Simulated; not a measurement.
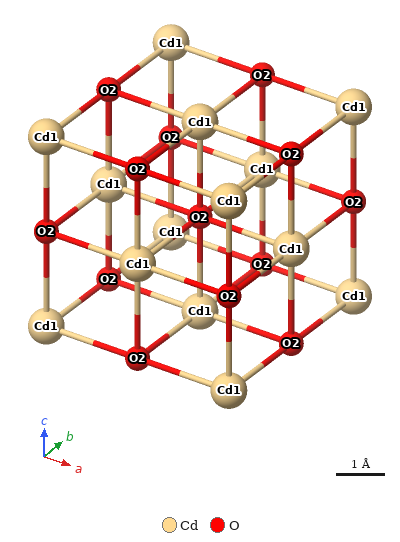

**Figure 1.** The structure as given in the input (ball-and-stick view of the cell 4 times as large as that of the calculation, set on its symmetry axes, seen at an oblique angle; atoms are numbered from 1 in the order of the input). Near neighbours in the crystal (not all of them lie inside the picture): Cd has 6 O at 2.35 Å; O has 6 Cd at 2.35 Å.

**What a change does: single-point calculation on CdO**

System: CdO (Fm-3m, 2 atoms in the cell).
Method of run 1: Kohn-Sham DFT of a periodic cell, revPBE, built-in PAW, no spin polarisation.

The structure derives from an entry of the Crystallography Open Database. Text and figures count atoms from 1; the logs count them from 0 in places.

## Input, run 1
```yaml
crystal:
  lattice:
    - [0.0, 2.3495, 2.3495]
    - [2.3495, 0.0, 2.3495]
    - [2.3495, 2.3495, 0.0]
  atoms:
    - { symbol: Cd, position: [0.0, 0.0, 0.0] }
    - { symbol: O, position: [0.5, 0.5, 0.5] }
hamiltonian:
  xc: revpbe
  pseudopotentials: { kind: paw }
kpoints:
  mp_grid: { grid: [10, 10, 10] }
scf:
  occupations: { method: fermi_dirac, width: 0.05 }
output:
  forces: true
  stress: true
  eigenvalues: true
```

Command:
```bash
dft run input.yaml --threads 2 --pin off --max-ram 5120MiB --backend cpu --events-out ev --progress --plain --runs-dir out
```

Hardware: 2 threads of Arm Neoverse V1, 24 GiB of memory available, shared host.

## Output, shortened to warnings, some set-up lines, iterations and results (run 1)
```
Basis set: ecut = 420 eV, 531 PW (Γ), exchange–correlation on 48×48×48 points (8 copies of the dense FFT grid, shifted against one another)
Symmetry: 48 space group operations
k-points: 47 of 1000
Initial density: superposition of atomic densities (neutral atoms: chi_scale 0, normalization atom), corrected by the library's trained network
[...]
SCF iter   1: F=—  HF=-8828.499950 eV  |F-HF|=—  |Δ(HF+E_count)|=         —  Δρ=4.87e-3  dr2=4.91e-3  ethr=1.77e-3  ⟨swp⟩=5.3  Hψ=3579  notcnv=0
SCF iter   2: F=—  HF=-8828.499118 eV  |F-HF|=—  |Δ(HF+E_count)|=   8.32e-4  Δρ=1.66e-3  dr2=6.65e-4  ethr=1.89e-5  ⟨swp⟩=2.3  Hψ=1727  notcnv=0
SCF iter   3: F=—  HF=-8828.499032 eV  |F-HF|=—  |Δ(HF+E_count)|=   8.59e-5  Δρ=7.18e-4  dr2=1.13e-4  ethr=2.56e-6  ⟨swp⟩=2.1  Hψ=1168  notcnv=0
SCF iter   4: F=—  HF=-8828.499024 eV  |F-HF|=—  |Δ(HF+E_count)|=   7.96e-6  Δρ=7.56e-5  dr2=6.80e-7  ethr=4.35e-7  ⟨swp⟩=2.0  Hψ=934  notcnv=0
SCF iter   5: F=—  HF=-8828.499013 eV  |F-HF|=—  |Δ(HF+E_count)|=   1.06e-5  Δρ=1.20e-5  dr2=2.00e-8  ethr=2.61e-9  ⟨swp⟩=2.1  Hψ=1172  notcnv=0
SCF iter   6: F=-8828.499013 eV  HF=-8828.499013 eV  |F-HF|=4.18e-11  |Δ(HF+E_count)|=   1.81e-8  Δρ=1.77e-6  dr2=3.42e-10  ethr=7.68e-11  ⟨swp⟩=1.9  Hψ=2444  notcnv=0
SCF 1 converged in 6 iterations: F = -8828.499013 eV  dr2 = 3.42e-10
SCF converged after 6 iterations
Free energy (F): -8828.499013 eV
Harris-Foulkes:  -8828.499013 eV  (|F-HF|=4.18e-11)
Internal energy: -8828.498478 eV  (E = F + TS)
E sigma→0 (E₀):  -8828.498746 eV
Entropy (-TS):   -0.000535 eV (-0.268 meV/atom)
Fermi energy:    12.972077 eV
--- Per-component energies (eV) ---
  E_band       = -349.401682
  E_kinetic    = 680.511762
  E_local      = -3035.549665  (includes V_loc(G=0)·N_el)
  E_nonlocal   = 82.582968
  E_hartree    = 1408.592520
  E_xc         = -250.864106
  E_vxc        = -315.779729  (∫ρ·V_xc dr)
  E_paw        = -4250.078301  (= ΣΔE_a)
  E_vpaw       = -578.355530  (= ΣTr[D̂ρ^β])
  E_aug_tail   = 0.002372  (compensation charges beyond the density's cutoff)
  E_ewald      = -3463.600073
  E_core_change = -0.095954  (= ΣΔE_core)
  E_smearing   = -0.000535  (= −TS)
  E_closure    = 0.000000  (closes the sum)
  Σ components = -8828.499013   (vs F -8828.499013, Δ=0.00e0)
--- Forces (eV/Å), atoms counted from 1 ---
  atom   1  Cd    -0.00000000     0.00000000     0.00000000
  atom   2  O      0.00000000     0.00000000     0.00000000
  max |Σ_I F_I| component: 8.81e-30 eV/Å
--- Stress (GPa, compression-positive) ---
        9.376111      -0.000000       0.000000
        0.000000       9.376111       0.000000
        0.000000      -0.000000       9.376111
  P = ⅓ Tr σ = 9.3761 GPa (93.761 kbar)
```

For run 2 the input was changed thus:
```diff
-  xc: revpbe
+  xc: pbe
+  dispersion: d4
```

Predict how the results change.

The total energies belong to different models, so their difference says nothing on which is more stable or more accurate. The pressure goes from 9.38 to 2.49 GPa. The functional changes from revPBE to PBE. The number of SCF iterations is the same.

## Output, shortened to warnings, some set-up lines, iterations and results (run 2)
```
Basis set: ecut = 420 eV, 531 PW (Γ), exchange–correlation on 48×48×48 points (8 copies of the dense FFT grid, shifted against one another)
Symmetry: 48 space group operations
k-points: 47 of 1000
Initial density: superposition of atomic densities (neutral atoms: chi_scale 0, normalization atom), corrected by the library's trained network
[...]
SCF iter   1: F=—  HF=-8822.047297 eV  |F-HF|=—  |Δ(HF+E_count)|=         —  Δρ=1.08e-3  dr2=1.64e-4  ethr=1.77e-3  ⟨swp⟩=5.3  Hψ=3574  notcnv=0
SCF iter   2: F=—  HF=-8822.047666 eV  |F-HF|=—  |Δ(HF+E_count)|=   3.68e-4  Δρ=3.66e-4  dr2=1.02e-5  ethr=6.30e-7  ⟨swp⟩=2.7  Hψ=1771  notcnv=0
SCF iter   3: F=—  HF=-8822.047711 eV  |F-HF|=—  |Δ(HF+E_count)|=   4.50e-5  Δρ=1.73e-4  dr2=2.09e-6  ethr=3.91e-8  ⟨swp⟩=2.0  Hψ=1258  notcnv=0
SCF iter   4: F=-8822.047720 eV  HF=-8822.047720 eV  |F-HF|=5.24e-8  |Δ(HF+E_count)|=   9.46e-6  Δρ=1.79e-5  dr2=3.86e-8  ethr=8.02e-9  ⟨swp⟩=2.0  Hψ=1223  notcnv=0
SCF iter   5: F=-8822.047720 eV  HF=-8822.047720 eV  |F-HF|=1.38e-9  |Δ(HF+E_count)|=   6.70e-8  Δρ=2.54e-6  dr2=6.48e-10  ethr=1.48e-10  ⟨swp⟩=2.0  Hψ=1223  notcnv=0
SCF iter   6: F=-8822.047720 eV  HF=-8822.047720 eV  |F-HF|=7.28e-12  |Δ(HF+E_count)|=   1.45e-9  Δρ=3.42e-7  dr2=2.60e-11  ethr=2.49e-12  ⟨swp⟩=1.0  Hψ=2141  notcnv=0
SCF 1 converged in 6 iterations: F = -8822.047720 eV  dr2 = 2.60e-11
SCF converged after 6 iterations
Free energy (F): -8822.047720 eV
Harris-Foulkes:  -8822.047720 eV  (|F-HF|=7.28e-12)
Internal energy: -8822.047185 eV  (E = F + TS)
E sigma→0 (E₀):  -8822.047453 eV
Entropy (-TS):   -0.000535 eV (-0.268 meV/atom)
Fermi energy:    12.859604 eV
--- Per-component energies (eV) ---
  E_band       = -351.856184
  E_kinetic    = 680.119269
  E_local      = -3035.266919  (includes V_loc(G=0)·N_el)
  E_nonlocal   = 83.883661
  E_hartree    = 1406.933467
  E_xc         = -250.364388
  E_vxc        = -315.644278  (∫ρ·V_xc dr)
  E_paw        = -4243.127052  (= ΣΔE_a)
  E_vpaw       = -578.817079  (= ΣTr[D̂ρ^β])
  E_aug_tail   = 0.002387  (compensation charges beyond the density's cutoff)
  E_ewald      = -3463.600073
  E_disp       = -0.627537  (pairwise vdW)
  E_smearing   = -0.000535  (= −TS)
  E_closure    = -0.000000  (closes the sum)
  Σ components = -8822.047720   (vs F -8822.047720, Δ=0.00e0)
--- Forces (eV/Å), atoms counted from 1 ---
  atom   1  Cd    -0.00000000    -0.00000000    -0.00000000
  atom   2  O      0.00000000     0.00000000    -0.00000000
  max |Σ_I F_I| component: 2.38e-29 eV/Å
--- Stress (GPa, compression-positive) ---
        2.492602      -0.000000       0.000000
       -0.000000       2.492602       0.000000
       -0.000000      -0.000000       2.492602
  P = ⅓ Tr σ = 2.4926 GPa (24.926 kbar)
```

## The two runs side by side

| quantity | run 1 | run 2 |
| --- | --- | --- |
| outcome | converged | converged |
| free energy per atom (eV) | −4414.2495 | −4411.0239 |
| gap on the mesh (eV) | 0.00 | 0.00 |
| pressure (GPa) | 9.38 | 2.49 |
| largest force (eV/Å) | 0.000 | 0.000 |
| SCF iterations | 6 | 6 |
| irreducible k-points | 47 | 47 |
| plane waves at Γ | 531 | 531 |
| wall time (shared host) | 0.8 s | 0.86 s |

For run 1: Points of doubt noted for this run: forces on files of another functional. The cell is under a pressure of 9.4 GPa at this level, so it is not at its volume of zero pressure.
